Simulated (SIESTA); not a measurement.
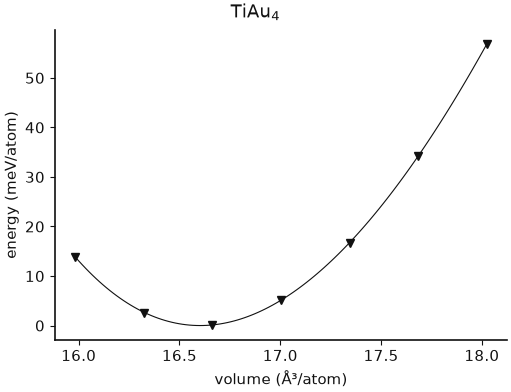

Caption: Energy against volume for TiAu₄, space group I4/m (No. 87).

A third-order Birch–Murnaghan fit gives V0 = 16.60 Å³/atom, B0 = 177 GPa and B′ = 5.3. The energy is 13.84 meV/atom at volume 15.98 Å³/atom and 56.78 meV/atom at 18.02 Å³/atom; the lowest computed point is at volume 16.66 Å³/atom (0.16 meV/atom).

Computed with SIESTA 5.4.2: DFT in numerical atomic orbitals with pseudopotentials, no spin polarisation; energies at scaled volumes of the given cell, shape and fractions fixed, counted from the fit's minimum, third-order Birch-Murnaghan fit. Level: PBEsol.

```
         setting                                                                     value
          k mesh                                                                     8×8×8
     occupations                                                               Fermi–Dirac
  smearing width                                                                   0.05 eV
      potentials  PseudoDojo 0.4 standard, converted to PSML, two zetas on semicore shells
program settings                                             basis DZP, mesh cutoff 800 Ry
```

Cell as given: a = 5.038 Å, b = 5.038 Å, c = 5.038 Å, α = 98.90°, β = 98.90°, γ = 133.67°; 5 atoms.

Limits of the calculation: mulliken charges of long orbitals; short basis over semicore shells; spin-orbit coupling left out, heavy elements; the atomic fractions, and in a volume scan the shape, are frozen while scaling, which makes layered, chain and framework solids too stiff.

Run time: the PBEsol equation of state behind this (5 atoms in its input) took 25 min of wall time on one thread of Arm Neoverse V1. The host was shared with other jobs.
